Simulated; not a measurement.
Cell and atoms:

```cif
data_structure
_symmetry_space_group_name_H-M 'P 1'
_symmetry_Int_Tables_number 1
_cell_length_a 4.3331
_cell_length_b 4.3331
_cell_length_c 2.7519
_cell_angle_alpha 90.000
_cell_angle_beta 90.000
_cell_angle_gamma 90.000
_cell_volume 51.67
loop_
_atom_site_label
_atom_site_type_symbol
_atom_site_fract_x
_atom_site_fract_y
_atom_site_fract_z
_atom_site_occupancy
Mo1 Mo 0.50000 0.50000 0.00000 1
Mo2 Mo 0.00000 0.00000 0.00000 1
N1 N 0.88790 0.38790 0.65898 1
N2 N 0.11210 0.61210 0.65898 1
N3 N 0.38790 0.11210 0.65898 1
N4 N 0.61210 0.88790 0.65898 1
```

**Work out the structure from the coordinates.**

Composition: MoN$_{2}$. The atoms follow space group P4bm (No. 100); the Bravais lattice is primitive tetragonal. With Z = 2, the cell contains 2 Mo, 4 N.

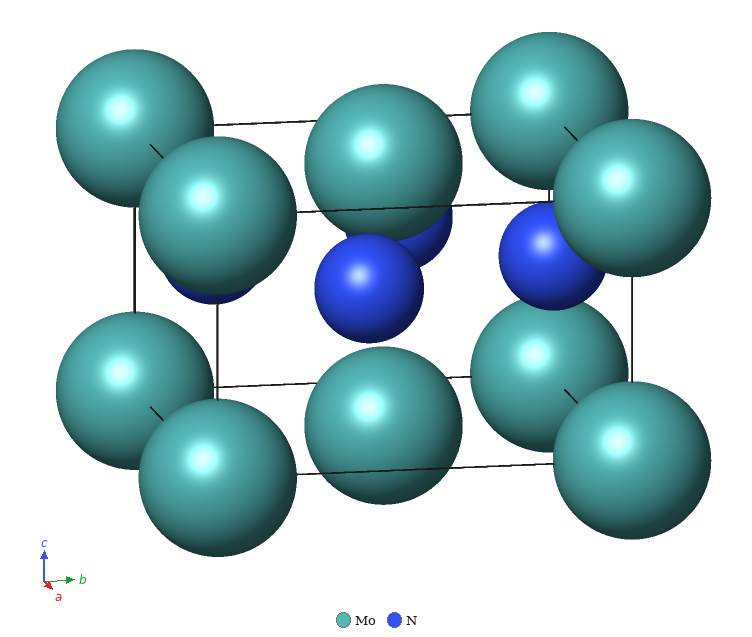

This spheres-only model is shown slightly off an axis. The conventional unit cell is outlined; an atom on or near a face, edge or corner is repeated at each equivalent position. Colours: molybdenum teal, nitrogen blue.

The structure comes from a structure listed in the Materials Project. The cell was then strained or its atoms displaced on purpose. It was run through an electronic-structure code as a DFT input.

At this level of theory the cell isn't at rest (compressed, at 30 GPa and force components up to 4.0 eV/Å), so its distances can differ from those at equilibrium, the more so the softer the solid.

The PBE single point behind this (6 atoms in its input) took 18 s of wall time on one thread of Intel Xeon 6975P-C (Granite Rapids), with a peak memory of 0.66 GiB. Command: `dft run input.yaml --threads 1 --pin off --max-ram 2560MiB --backend cpu --events-out ev --progress --plain --runs-dir out`. The host was shared, so the time is rough. The program was a development build.
